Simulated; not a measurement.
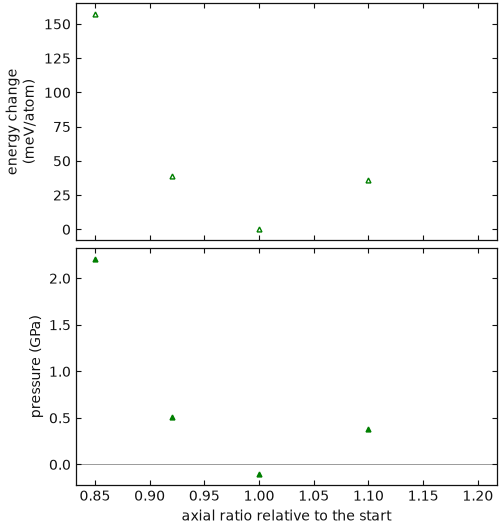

The figure shows the energy change and pressure against relative axial ratio for ZnCdTe₂, space group R3m (No. 160).

Structure:
```yaml
crystal:
  lattice:
    - [2.26663, 1.30864, 7.39990]
    - [-2.26663, 1.30864, 7.39990]
    - [0.00000, -2.61728, 7.39990]
  atoms:
    - { symbol: Zn, position: [0.50021, 0.50021, 0.50021] }
    - { symbol: Cd, position: [0.99939, 0.99939, 0.99939] }
    - { symbol: Te, position: [0.87033, 0.87033, 0.87033] }
    - { symbol: Te, position: [0.38007, 0.38007, 0.38007] }
```

How it was computed, with an electronic-structure code: deformation of a crystal at fixed volume, lengths along the axis scaled against those across it, fractional coordinates fixed, by plane-wave density functional theory with PAW datasets, free energies less that of the undisturbed cell, pressure positive in compression; scalar-relativistic. Level: PBE, no spin polarisation.

- wave cutoff: 420 eV
- k mesh: 9×9×9
- occupations: Gaussian
- smearing width: 0.05 eV
- k shift: (0, 0, 0) (mesh steps)
- start: as given
- path: axial
- axis direction: (0, 0, 1) (Cartesian unit vector)

The point at relative axial ratio 1.20 is left out of the plot. What does the calculation give there?

| axial ratio relative to the start | energy change (meV/atom) | pressure (GPa) |
| --- | --- | --- |
| 1.20 | 125 | 1.704 |

Limits of the calculation: odd k mesh can miss points on the zone edge; reference crystal is not relaxed; the atomic fractions, and in a volume scan the shape, are frozen while scaling, which makes layered, chain and framework solids too stiff.

Cost: 5 of the runs behind this (PBE single point; inputs of 4 atoms) needed 19 to 21 s of wall time each (median 21 s), on one thread (processor not recorded). The program was a development build.
